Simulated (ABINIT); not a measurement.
```
CELL_PARAMETERS angstrom
2.96890 0.00000 0.00000
0.00000 2.96890 0.00000
0.00000 0.00000 2.96890
ATOMIC_POSITIONS crystal
Cr 0.00000 0.00000 0.00000
Cr 0.50000 0.50000 0.50000
```

Space group Im-3m; a cell that goes back to a database of computed crystals (as listed there, or changed since), not necessarily the ambient phase; spin-polarised.

Computed with Kohn-Sham DFT of a periodic cell, PBE0, SPMS NC PBE v1.0 in ABINIT.

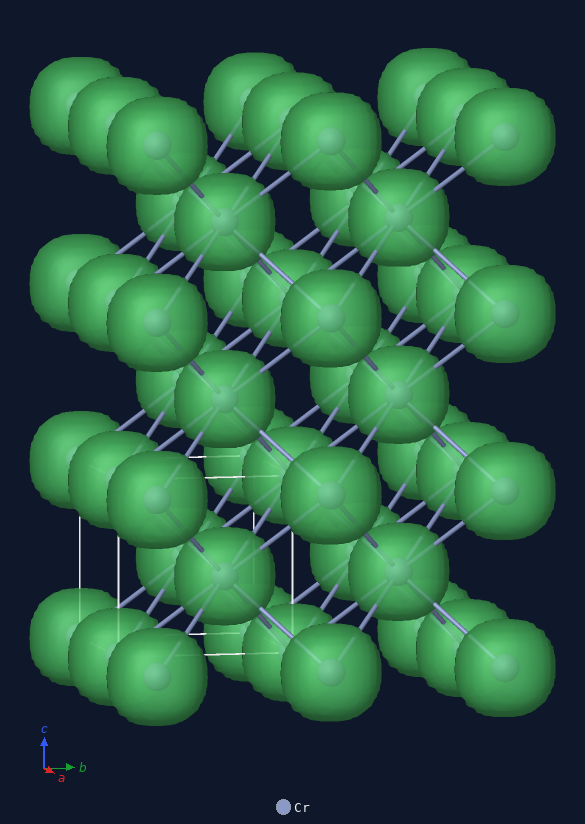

Cr. Isosurface of the valence pseudo-density at 0.8 e/Å³ (green), seen slightly off an axis. Sticks mark near contacts.

Question: How is the density connected at this value?

Answer: At this value the density breaks into separate islands; it holds about 75 % of the electrons treated as valence. It bridges none of the near contacts. It is pinched off along the sampled Cr–Cr (2.57 Å) contacts. On the grid the lowest density along these lines, outside the cores, is 0.34 e/Å³ (Cr–Cr, 2.57 Å).

Run time: the PBE0 single point behind this took 13 min of wall time on 4 MPI ranks of Arm Neoverse V2. The command was `mpirun --bind-to none -np 4 abinit run.abi > log 2>&1`. The host was shared with other jobs, which can slow a run.
